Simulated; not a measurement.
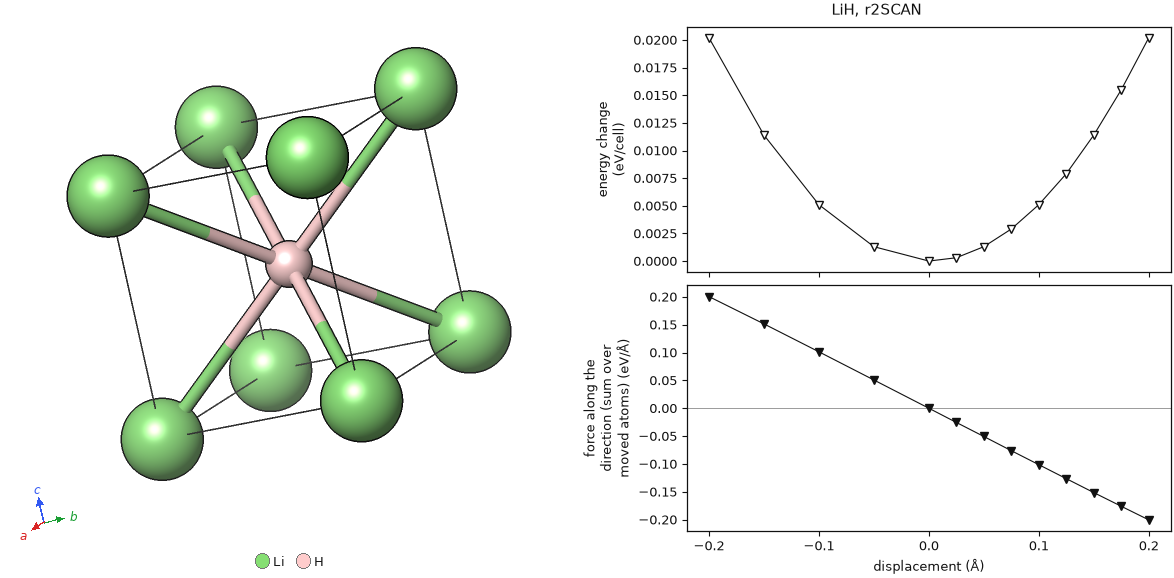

The picture above shows the energy change and force along the direction (sum over moved atoms) against displacement for LiH, space group Fm-3m (No. 225). The cell is drawn beside the plot.

Structure:
```yaml
crystal:
  lattice:
    - [0.00000, 2.03250, 2.03250]
    - [2.03250, 0.00000, 2.03250]
    - [2.03250, 2.03250, 0.00000]
  atoms:
    - { symbol: Li, position: [0.00000, 0.00000, 0.00000] }
    - { symbol: H, position: [0.50000, 0.50000, 0.50000] }
```

Calculation: all atoms of one element of a crystal moved along a line, all else fixed, by plane-wave density functional theory with PAW datasets, free energies less that of the undisturbed cell; scalar-relativistic. Level: r2SCAN, no spin polarisation.

| setting | value |
| --- | --- |
| wave cutoff | 500 eV |
| k mesh | 10×10×10 |
| occupations | Gaussian |
| smearing width | 0.05 eV |
| k shift | (0, 0, 0) (mesh steps) |
| start | as given |
| moved element | H |
| direction | (0.5774, 0.5774, 0.5774) (Cartesian unit vector) |

The points at displacement −0.15, −0.05, 0.1 and 0.2 follow from computed ones by symmetry.

> Where does the curve of the energy change have its lowest point?

The lowest computed point is at displacement 0.000 Å (0.0000 eV/cell).

> What does the force along the direction (sum over moved atoms) do across the range?

It falls from 0.2004 eV/Å at displacement −0.200 Å to −0.2004 eV/Å at 0.200 Å, and changes sign near 0.000 Å.

> What does the calculation give for the harmonic force constant k (E = k x²/2 near the start)?

1.02 eV/Å².

Caveats: reference crystal is not relaxed.

Run times: 9 of the runs behind this (r2SCAN single point; inputs of 2 atoms) took 1.5 to 4.5 s of wall time each (median 3 s), on one thread of Arm Neoverse V1 or Arm Neoverse V2. Launch command: `dft run input.yaml --threads 1 --pin off --max-ram 2560MiB --backend cpu --events-out ev --progress --plain --runs-dir out`. The hosts were shared, and the program was a development build.
